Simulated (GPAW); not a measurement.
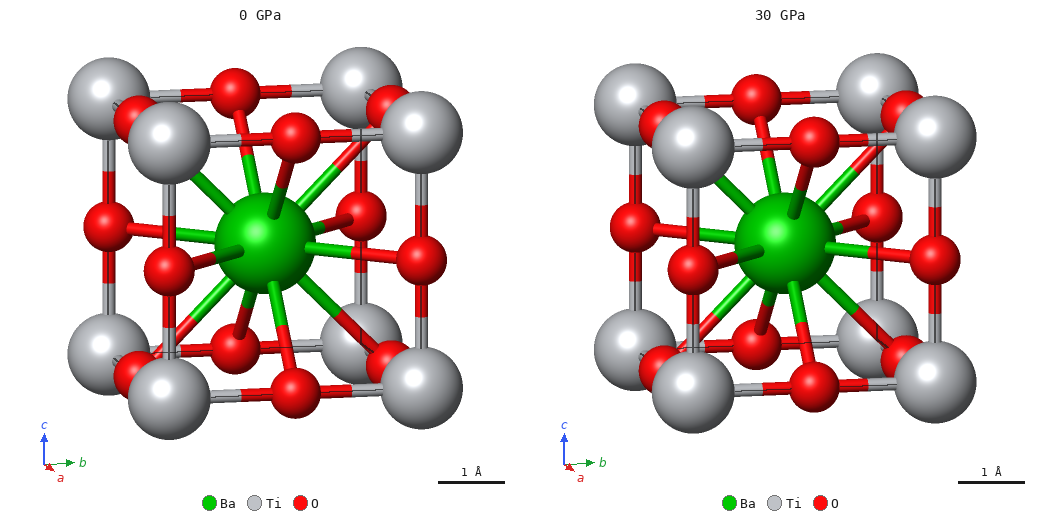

BaTiO3, cubic perovskite, space group Pm-3m (No. 221), relaxed (cell and atoms) under a series of hydrostatic pressures; the conventional cell is drawn at the lowest and the highest, to one scale (sticks follow a distance rule). The start was a structure as deposited in the Crystallography Open Database.

Alike in all runs: GPAW 26.7.0; functional PBEsol; potentials PAW data sets generated in the run's folder for this functional; cutoff 800 eV; k mesh 6 × 6 × 6 on the run's cell of 5 atoms; occupations fermi-dirac, width 0.05 eV; no spin polarisation; no spin-orbit coupling.

| pressure (GPa) | volume (Å³/atom) | a (Å) | gap (eV) |
| --- | --- | --- | --- |
| 0.1 | 12.621 | 3.981 | 1.77 |
| 2.2 | ? | ? | ? |
| 5.0 | 12.301 | 3.947 | 1.82 |
| 9.9 | 12.018 | 3.917 | 1.86 |
| 20.0 | 11.533 | 3.863 | 1.94 |
| 30.0 | 11.134 | 3.818 | 1.95 |

Question: Fit a third-order Birch-Murnaghan equation to the rows given and use it to fill in the volume that is left out.

Answer: The fit gives V0 = 12.63 Å³/atom, B0 = 180 GPa and B0′ = 4.5, which puts the volume at 2.2 GPa at 12.48 Å³/atom. The run gave volume 12.479 Å³/atom; a 3.966 Å; gap 1.79 eV.

Question: How does the gap move over the whole range?

Answer: It widens from 1.77 to 1.95 eV.

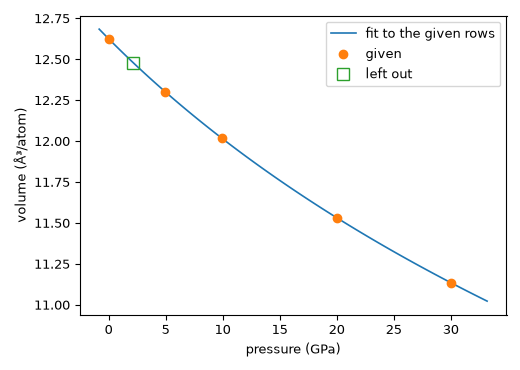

Volume against pressure, with the fit. The structure was kept in its own symmetry, so a change to another phase within this range wouldn't be seen. Gaps are the least found on the k-mesh, which can miss the band edges.

Caveat: later steps reuse the first step's grids.

Run times: 6 timed runs behind this (PBEsol cell relaxation; inputs of 5 atoms) took 2.4 to 3.7 min of wall time each (median 2.9 min), on one thread of Arm Neoverse V1. The hosts were shared with other jobs, which can slow a run.
